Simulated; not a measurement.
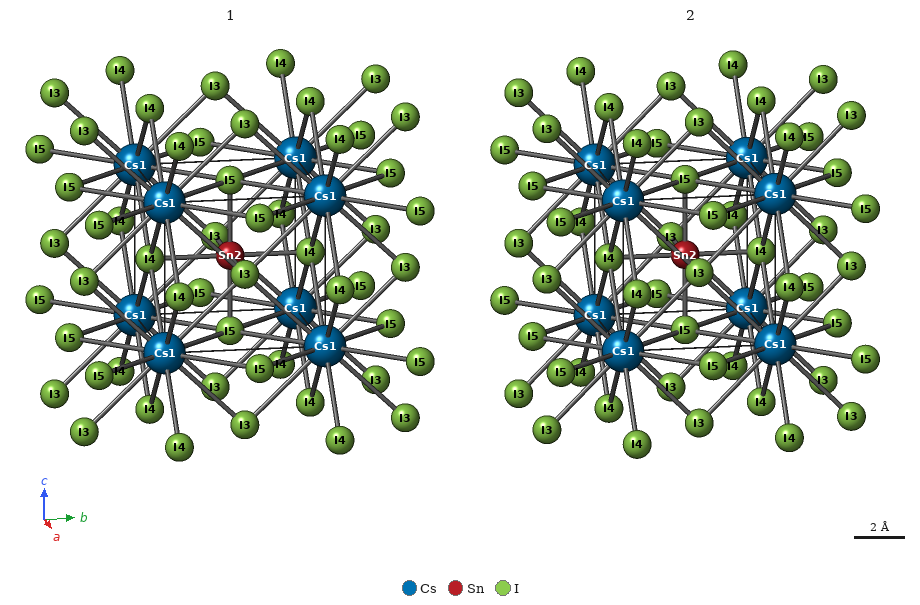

Two geometries of solid CsSnI$_{3}$ (built on the measured structure type) at its r2SCAN-relaxed geometry: one is the relaxed structure, the other was perturbed away from it. The picture is a ball-and-stick view of the cell of the calculation, seen slightly off an axis.

Computed with an electronic-structure code, DFT, r2SCAN, plane waves, PAW. (plane-wave cutoff 500 eV; k-point mesh 4 × 4 × 4; occupations fixed; no spin polarisation)

Which is the distorted one, and what does the distortion cost?

Answer. Structure 1 is the perturbed one. The cell is strained by 0.0 % along c and +5.4 % across it (volume +11.1 %). The atoms were relaxed with r2SCAN under that strain, and this is a single point on that geometry. It costs 34.1 meV per atom. The pressure goes from 0.0 to −1.3 GPa. The principal stresses (compression positive) are −0.5 GPa along c and −1.8 GPa across it. All forces vanish by symmetry. Near-neighbour distances before and after: Cs–I 4.413 → 4.535 to 4.653 Å, I–Sn 3.121 → 3.121 to 3.290 Å. The space group (tolerance 0.01 Å) goes from Pm-3m (No. 221) to P4/mmm (No. 123).

Run times: of two timed runs behind this (r2SCAN single point; inputs of 5 atoms), the shorter took 10 s of wall time and the longer 17 s, on 4 threads of Arm Neoverse N1. The hosts were shared, so the times are rough. The program was a development build.
